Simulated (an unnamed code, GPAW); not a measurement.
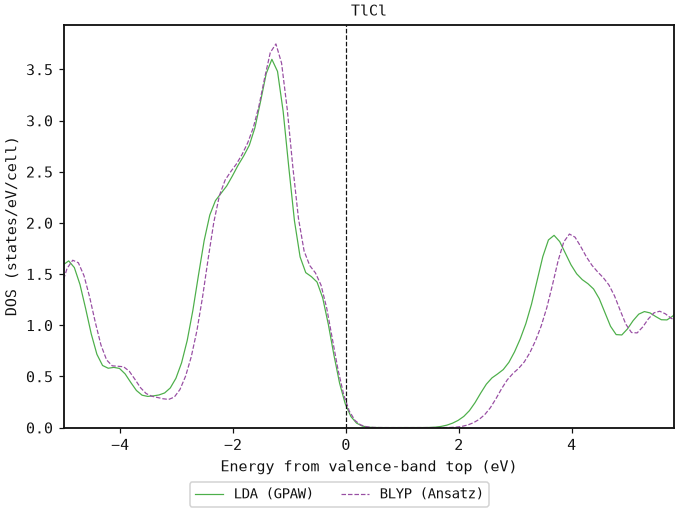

Total densities of states of CsCl-type TlCl, space group Pm-3m, 2 atoms in the cell (cubic a = 3.834 Å), by two methods on the same cell. The DOS curves are built from the levels of the k mesh with Gaussians 0.55 eV wide, which also blur the band edges; ripples of that width can come from the mesh. Each is counted from its own valence-band top.

### What changes from one method to the other?

LDA (GPAW) gives a gap of 1.82 eV and BLYP (unnamed code) gives a gap of 2.20 eV.

Settings. LDA (GPAW): the program's PAW data sets (release 1.2.1) made for this functional, no spin polarisation, no spin-orbit coupling, 7×7×7 k mesh, 600 eV cutoff, Fermi-Dirac smearing of 0.05 eV (GPAW). BLYP (unnamed code): unnamed-code PAW, no spin polarisation, no spin-orbit coupling, 7×7×7 k mesh, 420 eV cutoff, Fermi-Dirac smearing of 0.05 eV (unnamed code).

Gaps are the smallest over all k points computed. The two runs differ in program as well. The cell is at 4 GPa in BLYP (unnamed code) and −3 GPa in LDA (GPAW). Spin-orbit coupling is left out, which matters for Tl. BLYP (unnamed code): the k mesh misses the band edges, so the gap on the mesh is wider than the one along the path. BLYP (unnamed code): the PAW data sets were made with another functional. LDA (GPAW): the mesh misses the band edges, which the band path finds closer together.

Wall time with 2 atoms in the input: BLYP band structure in the unnamed code, 3.7 s on 2 threads of Intel Xeon at 2.5 GHz (Skylake/Cascade Lake). Time covers all that its run computed. The hosts were shared, so the times are rough. The unnamed code was a development build.
